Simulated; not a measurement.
**Geometry relaxation, with input and output: Hf₃O₅ (charge −1) (part 4 of 4)**

Continued. System: Hf₃O₅ (defect cell, 24 atoms in the cell, total charge −1). Method: DFT PBEsol, scalar-relativistic, plane waves, PAW, spin-polarised; cutoff 420 eV, 2×2×2 k-mesh, Gaussian smearing of 0.01 eV, collinear spins. The structure derives from a Materials Project entry. It belongs to a series of runs on one base structure; here: Hf on a O site (f), charge -1, atoms relaxed at the host's cell.

Geometry of the input (Å; fractional positions):
```
-4.8301  -4.8301  0.0000
-4.8301  4.8301  0.0000
4.8301  0.0000  -6.4194
Hf 0.2440  0.2744  0.5139
Hf -0.0085  0.0198  -0.0027
Hf 0.7306  0.7497  0.5021
Hf 0.4791  0.4986  -0.0000
Hf 0.0407  0.6256  0.2503
Hf 0.8677  0.3872  0.7556
Hf 0.6680  0.1325  0.2509
Hf 0.3634  0.8822  0.7461
Hf 0.3511  0.8748  0.2498
O  0.8420  0.6833  0.7503
O  0.6183  0.4307  0.2511
O  0.3427  0.1840  0.7521
O  0.4098  0.7517  0.4804
O  0.1800  0.5225  0.0217
O  0.9550  0.2817  0.5185
O  0.6878  0.0141  -0.0164
O  0.0450  0.7328  0.5294
O  0.7663  0.4542  -0.0275
O  0.5447  0.2219  0.4826
O  0.3132  -0.0096  0.0193
O  0.1079  0.3248  0.2512
O  0.8804  0.0716  0.7376
O  0.6903  0.8168  0.2511
O  0.3934  0.5847  0.7644
```

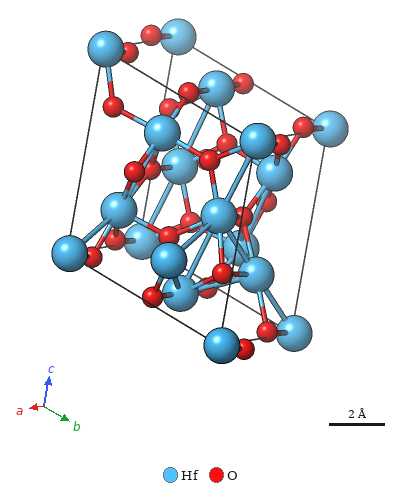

The geometry at step 8 of the log (ball-and-stick view of the cell of the calculation, seen at an oblique angle).

**Trajectory as extended XYZ, continued**
```
24
Lattice="-4.8301 -4.8301 0.0000 -4.8301 4.8301 0.0000 4.8301 0.0000 -6.4194" Properties=species:S:1:pos:R:3:forces:R:3 step=3 energy=-148813.64023
Hf   -0.0339    0.0989   -3.2439    0.0045  -0.0464   0.1279
Hf   -0.0528    0.1072   -0.0008    0.1514  -0.0380   0.0929
Hf   -4.7167    0.1078   -3.2205   -0.0039   0.0050  -0.0915
Hf   -4.7149    0.1108   -0.0191    0.0261  -0.0039   0.1558
Hf   -2.0250    2.8634   -1.6126    0.2073   0.0046   0.0168
Hf   -2.3951   -2.3100   -4.8437    0.0439  -0.0605   0.1546
Hf   -2.6511   -2.5991   -1.6089   -0.1723  -0.0714  -0.0330
Hf   -2.3960    2.5102   -4.7965    0.0742  -0.0139  -0.1654
Hf   -4.7262    2.5204   -1.6124    0.0456   0.1433   0.0039
O    -3.7319   -0.7695   -4.8132   -0.0775   0.0300  -0.0432
O    -3.8447   -0.9239   -1.6171    0.0153   0.0160   0.0208
O     1.0947   -0.7702   -4.8278   -0.0196  -0.0099  -0.0496
O    -3.2833    1.6588   -3.1055   -0.0856  -0.0383   0.0531
O    -3.2799    1.6620   -0.1210   -0.0948  -0.0411  -0.0488
O    -3.4766   -3.2670   -3.3464    0.0623   0.0857  -0.0933
O    -3.4742   -3.2653    0.1281   -0.0286  -0.0053   0.0482
O    -1.1984    3.3414   -3.3946   -0.0575  -0.0151   0.1049
O    -6.0289   -1.4829    0.1680   -0.0682  -0.0279  -0.0929
O    -1.3813   -1.5722   -3.1134    0.0544   0.0530  -0.0548
O    -1.3803   -1.5668   -0.1075    0.0075   0.0106   0.0380
O    -0.9120    1.0754   -1.6094   -0.0618   0.0265  -0.1127
O    -1.0300   -3.9029   -4.7531    0.0098   0.0189   0.0120
O    -6.0873    0.6021   -1.6172    0.0105  -0.0664   0.0077
O    -1.0231    0.9261   -4.8914   -0.0428   0.0433  -0.0504
24
Lattice="-4.8301 -4.8301 0.0000 -4.8301 4.8301 0.0000 4.8301 0.0000 -6.4194" Properties=species:S:1:pos:R:3:forces:R:3 step=4 energy=-148813.65199
Hf   -0.0215    0.0878   -3.2312    0.0215   0.0445   0.0704
Hf   -0.0212    0.0881    0.0044    0.0113   0.0339  -0.0817
Hf   -4.7109    0.1153   -3.2222   -0.1009   0.0083   0.0224
Hf   -4.7095    0.1172   -0.0063   -0.1014   0.0054  -0.0041
Hf   -2.0050    2.8346   -1.6106   -0.0782  -0.0230  -0.0092
Hf   -2.3745   -2.3168   -4.8323   -0.0303   0.0215   0.0149
Hf   -2.6678   -2.6095   -1.6124   -0.0232  -0.0052   0.0011
Hf   -2.3740    2.5151   -4.8119   -0.0411   0.0244  -0.0301
Hf   -4.7318    2.5263   -1.6142    0.1288   0.0610   0.0023
O    -3.7359   -0.7761   -4.8166   -0.0036  -0.0020   0.0063
O    -3.8417   -0.9139   -1.6138   -0.0048  -0.0009   0.0007
O     1.0960   -0.7725   -4.8305    0.0021  -0.0080  -0.0095
O    -3.3019    1.6712   -3.1195    0.0758  -0.0304   0.0541
O    -3.2973    1.6714   -0.1125    0.0557  -0.0244  -0.0369
O    -3.4808   -3.2559   -3.3597   -0.0483   0.0156  -0.0859
O    -3.4819   -3.2546    0.1350   -0.0424   0.0124   0.0844
O    -1.2102    3.3542   -3.3761    0.0133  -0.0588  -0.0516
O    -6.0399   -1.4729    0.1531    0.0075  -0.0638   0.0462
O    -1.3801   -1.5691   -3.1207    0.0497  -0.0104  -0.0308
O    -1.3810   -1.5688   -0.1075    0.0639  -0.0061   0.0370
O    -0.9449    1.0415   -1.6134    0.0069   0.0593  -0.0014
O    -1.0301   -3.9075   -4.7601    0.0294   0.0242   0.0112
O    -6.0751    0.6243   -1.6144   -0.0158  -0.1039   0.0049
O    -1.0276    0.9251   -4.8863    0.0245   0.0265  -0.0146
24
Lattice="-4.8301 -4.8301 0.0000 -4.8301 4.8301 0.0000 4.8301 0.0000 -6.4194" Properties=species:S:1:pos:R:3:forces:R:3 step=5 energy=-148813.66074
Hf   -0.0177    0.0936   -3.2243    0.0390   0.0565   0.0236
Hf   -0.0216    0.0939   -0.0016    0.0597   0.0639  -0.0254
Hf   -4.7198    0.1142   -3.2229    0.0029  -0.0646  -0.0665
Hf   -4.7195    0.1159   -0.0038   -0.0052  -0.0676   0.0700
Hf   -2.0133    2.8417   -1.6137    0.0527   0.0086  -0.0009
Hf   -2.3776   -2.3102   -4.8345   -0.0034  -0.0104   0.0369
Hf   -2.6701   -2.6107   -1.6134   -0.0414  -0.0725  -0.0055
Hf   -2.3796    2.5179   -4.8120    0.0120  -0.0186  -0.0216
Hf   -4.7294    2.5250   -1.6137   -0.0259  -0.0141   0.0012
O    -3.7338   -0.7704   -4.8167   -0.0401   0.0185   0.0147
O    -3.8371   -0.9134   -1.6130   -0.0445   0.0633   0.0018
O     1.0982   -0.7696   -4.8304   -0.0450   0.0180  -0.0192
O    -3.2932    1.6616   -3.1099   -0.0398   0.0083   0.0640
O    -3.2937    1.6643   -0.1163   -0.0370   0.0014  -0.0675
O    -3.4866   -3.2462   -3.3693   -0.0213   0.0024  -0.0384
O    -3.4867   -3.2483    0.1415   -0.0255   0.0081   0.0463
O    -1.2060    3.3465   -3.3825    0.0282  -0.0160   0.0293
O    -6.0352   -1.4835    0.1546    0.0342  -0.0083  -0.0289
O    -1.3723   -1.5732   -3.1233    0.0443   0.0027   0.0720
O    -1.3731   -1.5736   -0.1030    0.0425  -0.0022  -0.0731
O    -0.9415    1.0529   -1.6133   -0.0362  -0.0044  -0.0049
O    -1.0271   -3.9042   -4.7587    0.0110   0.0124  -0.0052
O    -6.0846    0.6065   -1.6133    0.0265  -0.0045  -0.0023
O    -1.0274    0.9241   -4.8857    0.0121   0.0194  -0.0004
24
Lattice="-4.8301 -4.8301 0.0000 -4.8301 4.8301 0.0000 4.8301 0.0000 -6.4194" Properties=species:S:1:pos:R:3:forces:R:3 step=6 energy=-148813.66492
Hf   -0.0114    0.1000   -3.2121    0.0355   0.0341  -0.0342
Hf   -0.0123    0.0994   -0.0105    0.0259   0.0397  -0.0043
Hf   -4.7257    0.1117   -3.2275    0.0899  -0.0709  -0.0449
Hf   -4.7275    0.1129    0.0037    0.0885  -0.0728   0.0366
Hf   -2.0151    2.8424   -1.6161    0.0374   0.0410   0.0122
Hf   -2.3748   -2.3049   -4.8336    0.0137  -0.0363  -0.0002
Hf   -2.6792   -2.6179   -1.6146   -0.0420  -0.1044  -0.0055
Hf   -2.3781    2.5229   -4.8146    0.0428  -0.0364   0.0231
Hf   -4.7302    2.5203   -1.6136   -0.0523   0.0034   0.0031
O    -3.7341   -0.7663   -4.8206    0.0015   0.0049   0.0038
O    -3.8362   -0.9098   -1.6121   -0.0289   0.0322  -0.0039
O     1.0972   -0.7675   -4.8278   -0.0182   0.0112   0.0143
O    -3.2919    1.6569   -3.1011   -0.0674   0.0502  -0.0309
O    -3.2958    1.6597   -0.1215   -0.0502   0.0406   0.0131
O    -3.4966   -3.2322   -3.3832    0.0381   0.0316  -0.0032
O    -3.4959   -3.2348    0.1531    0.0341   0.0416   0.0149
O    -1.1987    3.3375   -3.3831    0.0070   0.0239   0.0215
O    -6.0281   -1.4952    0.1520    0.0144   0.0362  -0.0201
O    -1.3633   -1.5768   -3.1194   -0.0368  -0.0274   0.0278
O    -1.3630   -1.5784   -0.1060   -0.0411  -0.0291  -0.0347
O    -0.9525    1.0550   -1.6138   -0.0101  -0.0800   0.0127
O    -1.0224   -3.9004   -4.7620   -0.0365  -0.0057  -0.0062
O    -6.0877    0.5946   -1.6127   -0.0116   0.0729  -0.0059
O    -1.0254    0.9259   -4.8824   -0.0337   0.0000   0.0109
24
Lattice="-4.8301 -4.8301 0.0000 -4.8301 4.8301 0.0000 4.8301 0.0000 -6.4194" Properties=species:S:1:pos:R:3:forces:R:3 step=7 energy=-148813.66952
Hf   -0.0087    0.1023   -3.2089    0.0310   0.0209  -0.0251
Hf   -0.0060    0.1006   -0.0131    0.0051   0.0269  -0.0184
Hf   -4.7226    0.1099   -3.2299    0.0660  -0.0482  -0.0377
Hf   -4.7248    0.1105    0.0071    0.0666  -0.0499   0.0126
Hf   -2.0132    2.8402   -1.6156    0.0138   0.0520   0.0127
Hf   -2.3708   -2.3059   -4.8333    0.0233  -0.0203   0.0021
Hf   -2.6854   -2.6262   -1.6148   -0.0291  -0.1011   0.0030
Hf   -2.3728    2.5246   -4.8146    0.0379  -0.0235   0.0048
Hf   -4.7319    2.5212   -1.6138   -0.0484  -0.0283   0.0029
O    -3.7323   -0.7657   -4.8242    0.0081   0.0095   0.0159
O    -3.8376   -0.9106   -1.6123   -0.0152   0.0345  -0.0028
O     1.0981   -0.7670   -4.8243   -0.0113   0.0218   0.0114
O    -3.2972    1.6625   -3.1028   -0.0348   0.0291  -0.0241
O    -3.3004    1.6636   -0.1211   -0.0258   0.0252   0.0102
O    -3.5003   -3.2255   -3.3900    0.0206   0.0175   0.0171
O    -3.4998   -3.2264    0.1604    0.0262   0.0287  -0.0095
O    -1.1953    3.3357   -3.3800    0.0070   0.0297   0.0102
O    -6.0252   -1.4970    0.1501    0.0119   0.0399  -0.0092
O    -1.3633   -1.5795   -3.1185   -0.0313  -0.0179   0.0430
O    -1.3622   -1.5813   -0.1078   -0.0331  -0.0150  -0.0459
O    -0.9626    1.0485   -1.6139   -0.0253  -0.0596   0.0188
O    -1.0233   -3.9021   -4.7639   -0.0267  -0.0213   0.0080
O    -6.0851    0.5965   -1.6129   -0.0134   0.0703  -0.0022
O    -1.0260    0.9260   -4.8817   -0.0233  -0.0192   0.0025
24
Lattice="-4.8301 -4.8301 0.0000 -4.8301 4.8301 0.0000 4.8301 0.0000 -6.4194" Properties=species:S:1:pos:R:3:forces:R:3 step=8 energy=-148813.67765
Hf   -0.0024    0.1100   -3.1944   -0.0514  -0.0535   0.0169
Hf    0.0097    0.1048   -0.0270   -0.0977  -0.0424  -0.0684
Hf   -4.7057    0.1028   -3.2396    0.0482   0.0459  -0.0016
Hf   -4.7084    0.1015    0.0176    0.0484   0.0518  -0.0501
Hf   -2.0101    2.8454   -1.6125   -0.0350  -0.0307  -0.0086
Hf   -2.3520   -2.3087   -4.8270    0.0384   0.0307  -0.0408
Hf   -2.7111   -2.6661   -1.6143    0.0009   0.0327   0.0176
Hf   -2.3504    2.5310   -4.8203    0.0143   0.0096   0.0216
Hf   -4.7381    2.5168   -1.6145    0.0868   0.0524  -0.0082
O    -3.7200   -0.7601   -4.8375    0.0262  -0.0047   0.0363
O    -3.8349   -0.9114   -1.6142   -0.0298  -0.0018   0.0119
O     1.1068   -0.7595   -4.8096    0.0280   0.0049  -0.0010
O    -3.3083    1.6820   -3.1116    0.0273  -0.0253  -0.0098
O    -3.3095    1.6787   -0.1176    0.0311  -0.0153   0.0172
O    -3.5172   -3.2019   -3.4110   -0.0071   0.0135   0.0684
O    -3.5177   -3.1976    0.1842    0.0145   0.0154  -0.0657
O    -1.1828    3.3342   -3.3718   -0.0507  -0.0098  -0.0298
O    -6.0140   -1.4969    0.1467   -0.0597  -0.0143   0.0379
O    -1.3679   -1.5904   -3.1024   -0.0164  -0.0268  -0.0876
O    -1.3649   -1.5921   -0.1269   -0.0191  -0.0120   0.0937
O    -1.0163    1.0250   -1.6125    0.0660   0.0110   0.0229
O    -1.0301   -3.9163   -4.7667    0.0097   0.0012   0.0113
O    -6.0731    0.6050   -1.6136   -0.0770  -0.0298   0.0071
O    -1.0302    0.9186   -4.8827    0.0039  -0.0015   0.0086
24
Lattice="-4.8301 -4.8301 0.0000 -4.8301 4.8301 0.0000 4.8301 0.0000 -6.4194" Properties=species:S:1:pos:R:3:forces:R:3 step=9 energy=-148813.68007
Hf   -0.0074    0.1038   -3.2028    0.0465   0.0096   0.0342
Hf   -0.0014    0.1010   -0.0216    0.0248   0.0137  -0.0562
Hf   -4.7081    0.1062   -3.2363   -0.0374   0.0065  -0.0011
Hf   -4.7096    0.1065    0.0113   -0.0322   0.0087  -0.0167
Hf   -2.0096    2.8436   -1.6128   -0.0186   0.0429   0.0000
Hf   -2.3588   -2.3093   -4.8295    0.0027  -0.0056  -0.0012
Hf   -2.7007   -2.6492   -1.6133   -0.0207  -0.1005  -0.0004
Hf   -2.3586    2.5260   -4.8171   -0.0053  -0.0139  -0.0050
Hf   -4.7343    2.5197   -1.6146    0.0060  -0.0197   0.0016
O    -3.7230   -0.7624   -4.8307    0.0080  -0.0028   0.0131
O    -3.8402   -0.9107   -1.6136    0.0133   0.0032   0.0045
O     1.1058   -0.7611   -4.8159    0.0089  -0.0011  -0.0019
O    -3.3038    1.6757   -3.1101    0.0163  -0.0121  -0.0029
O    -3.3038    1.6748   -0.1186    0.0110  -0.0089   0.0069
O    -3.5096   -3.2138   -3.3962   -0.0055   0.0520  -0.0492
O    -3.5098   -3.2116    0.1699   -0.0017   0.0474   0.0539
O    -1.1907    3.3385   -3.3752   -0.0134  -0.0061  -0.0212
O    -6.0216   -1.4910    0.1495   -0.0196  -0.0116   0.0235
O    -1.3681   -1.5885   -3.1098    0.0080  -0.0058  -0.0516
O    -1.3670   -1.5890   -0.1184    0.0118  -0.0021   0.0522
O    -0.9923    1.0327   -1.6124   -0.0017  -0.0021   0.0069
O    -1.0281   -3.9124   -4.7652    0.0054   0.0079   0.0053
O    -6.0801    0.6053   -1.6137   -0.0051  -0.0106   0.0023
O    -1.0280    0.9203   -4.8825   -0.0011   0.0097   0.0032
24
Lattice="-4.8301 -4.8301 0.0000 -4.8301 4.8301 0.0000 4.8301 0.0000 -6.4194" Properties=species:S:1:pos:R:3:forces:R:3 step=10 energy=-148813.68202
Hf   -0.0016    0.1052   -3.1972    0.0066  -0.0175  -0.0480
Hf    0.0021    0.1025   -0.0274   -0.0063  -0.0106   0.0290
Hf   -4.7101    0.1054   -3.2386    0.0061  -0.0110  -0.0072
Hf   -4.7118    0.1062    0.0133    0.0108  -0.0093  -0.0018
Hf   -2.0128    2.8470   -1.6138    0.0058   0.0186   0.0060
Hf   -2.3574   -2.3071   -4.8313    0.0041  -0.0200   0.0096
Hf   -2.7051   -2.6561   -1.6133   -0.0323  -0.0265  -0.0055
Hf   -2.3584    2.5262   -4.8159    0.0087  -0.0284  -0.0031
Hf   -4.7359    2.5164   -1.6145   -0.0044   0.0206   0.0037
O    -3.7199   -0.7593   -4.8314   -0.0033   0.0097   0.0013
O    -3.8387   -0.9103   -1.6131    0.0020  -0.0104   0.0018
O     1.1096   -0.7583   -4.8152   -0.0084   0.0124   0.0057
O    -3.3033    1.6729   -3.1072    0.0059   0.0011  -0.0041
O    -3.3042    1.6734   -0.1197    0.0027  -0.0026   0.0000
O    -3.5147   -3.2040   -3.4023   -0.0019   0.0064   0.0174
O    -3.5146   -3.2037    0.1754   -0.0017   0.0068  -0.0106
O    -1.1912    3.3376   -3.3762   -0.0039   0.0071   0.0090
O    -6.0219   -1.4923    0.1491   -0.0049   0.0060  -0.0096
O    -1.3635   -1.5933   -3.1143    0.0128   0.0110   0.0154
O    -1.3633   -1.5940   -0.1132    0.0178   0.0118  -0.0176
O    -0.9946    1.0342   -1.6123   -0.0068   0.0008   0.0035
O    -1.0261   -3.9118   -4.7673   -0.0060  -0.0013  -0.0021
O    -6.0843    0.5986   -1.6135    0.0078   0.0207  -0.0008
O    -1.0270    0.9191   -4.8794   -0.0094   0.0039   0.0080
24
Lattice="-4.8301 -4.8301 0.0000 -4.8301 4.8301 0.0000 4.8301 0.0000 -6.4194" Properties=species:S:1:pos:R:3:forces:R:3 step=11 energy=-148813.68240
Hf   -0.0015    0.1044   -3.1998   -0.0083  -0.0100   0.0113
Hf    0.0018    0.1022   -0.0262   -0.0163  -0.0030  -0.0166
Hf   -4.7077    0.1048   -3.2388    0.0006   0.0024  -0.0017
Hf   -4.7091    0.1055    0.0129    0.0031   0.0031  -0.0106
Hf   -2.0116    2.8485   -1.6129    0.0135  -0.0109  -0.0025
Hf   -2.3561   -2.3086   -4.8297    0.0080  -0.0001  -0.0083
Hf   -2.7088   -2.6614   -1.6132    0.0128   0.0026   0.0017
Hf   -2.3563    2.5251   -4.8168    0.0073  -0.0101   0.0087
Hf   -4.7344    2.5189   -1.6144   -0.0324  -0.0290  -0.0001
O    -3.7188   -0.7588   -4.8315   -0.0040   0.0068   0.0038
O    -3.8404   -0.9132   -1.6133    0.0015   0.0023   0.0029
O     1.1109   -0.7577   -4.8151   -0.0081   0.0125   0.0016
O    -3.3024    1.6739   -3.1082   -0.0031  -0.0032   0.0024
O    -3.3030    1.6739   -0.1194   -0.0034  -0.0031  -0.0025
O    -3.5178   -3.2018   -3.4029   -0.0039   0.0023   0.0073
O    -3.5177   -3.2012    0.1768   -0.0017   0.0019  -0.0069
O    -1.1919    3.3391   -3.3754    0.0032   0.0105  -0.0064
O    -6.0229   -1.4903    0.1496    0.0025   0.0080   0.0072
O    -1.3637   -1.5942   -3.1126    0.0063   0.0010   0.0079
O    -1.3630   -1.5949   -0.1151    0.0083   0.0034  -0.0077
O    -0.9973    1.0326   -1.6127    0.0101   0.0079   0.0035
O    -1.0276   -3.9132   -4.7664    0.0041  -0.0001   0.0049
O    -6.0815    0.6027   -1.6138   -0.0022   0.0041   0.0017
O    -1.0277    0.9186   -4.8806    0.0023   0.0011  -0.0017
24
Lattice="-4.8301 -4.8301 0.0000 -4.8301 4.8301 0.0000 4.8301 0.0000 -6.4194" Properties=species:S:1:pos:R:3:forces:R:3 step=12 energy=-148813.68251
Hf   -0.0017    0.1034   -3.2000    0.0045  -0.0112   0.0030
Hf    0.0006    0.1020   -0.0265   -0.0013  -0.0076  -0.0060
Hf   -4.7074    0.1048   -3.2387   -0.0031  -0.0017  -0.0026
Hf   -4.7085    0.1056    0.0122   -0.0015  -0.0022  -0.0025
Hf   -2.0108    2.8484   -1.6130   -0.0079  -0.0019  -0.0008
Hf   -2.3562   -2.3087   -4.8297    0.0000  -0.0005  -0.0033
Hf   -2.7088   -2.6617   -1.6130    0.0039  -0.0004   0.0006
Hf   -2.3563    2.5243   -4.8165   -0.0005  -0.0078   0.0017
Hf   -4.7358    2.5168   -1.6143    0.0206   0.0171   0.0001
O    -3.7191   -0.7583   -4.8315    0.0040  -0.0023  -0.0020
O    -3.8403   -0.9137   -1.6133   -0.0003   0.0069   0.0017
O     1.1108   -0.7572   -4.8151    0.0025   0.0005   0.0051
O    -3.3025    1.6736   -3.1080    0.0054   0.0003  -0.0004
O    -3.3028    1.6737   -0.1197    0.0046   0.0012   0.0008
O    -3.5185   -3.2017   -3.4021    0.0000   0.0035  -0.0037
O    -3.5184   -3.2013    0.1763    0.0013   0.0032   0.0029
O    -1.1925    3.3404   -3.3759   -0.0043  -0.0011  -0.0050
O    -6.0234   -1.4889    0.1500   -0.0050  -0.0032   0.0054
O    -1.3635   -1.5945   -3.1121   -0.0046  -0.0010  -0.0008
O    -1.3628   -1.5951   -0.1154   -0.0050   0.0005   0.0015
O    -0.9949    1.0340   -1.6129   -0.0027   0.0065   0.0020
O    -1.0273   -3.9128   -4.7661   -0.0010   0.0033   0.0002
O    -6.0818    0.6029   -1.6138   -0.0049  -0.0072   0.0011
O    -1.0271    0.9188   -4.8805   -0.0045   0.0053   0.0012
```

**Summary**

| quantity | value |
| --- | --- |
| outcome | converged |
| electrons treated | 325 |
| free energy | −148813.6825 eV |
| Fermi energy | 17.334 eV |
| gap on the k-point mesh | 0.09 eV |
| net moment of the cell | 0.75 μB |
| integrated absolute moment | 0.81 μB |
| final volume | 299.53 Å³ |
| largest force (length of the vector) at the end | 0.027 eV/Å |
| hardware | 4 threads of AMD EPYC (Zen 3), 32 GiB of memory available, shared host |
| wall time | 5.5 min (CPU time 21 min) |
| peak memory | 1.9 GiB |

**Remarks**

The cell is charged and computed with a neutralising background, so its energy and pressure depend on the cell and aren't those of a real crystal. The mesh needn't hold the band edges, so the true gap of this method can differ. Spin–orbit coupling is left out, which matters for Hf. The k-point mesh may be coarse for a cell of this size, so the results may not be converged.
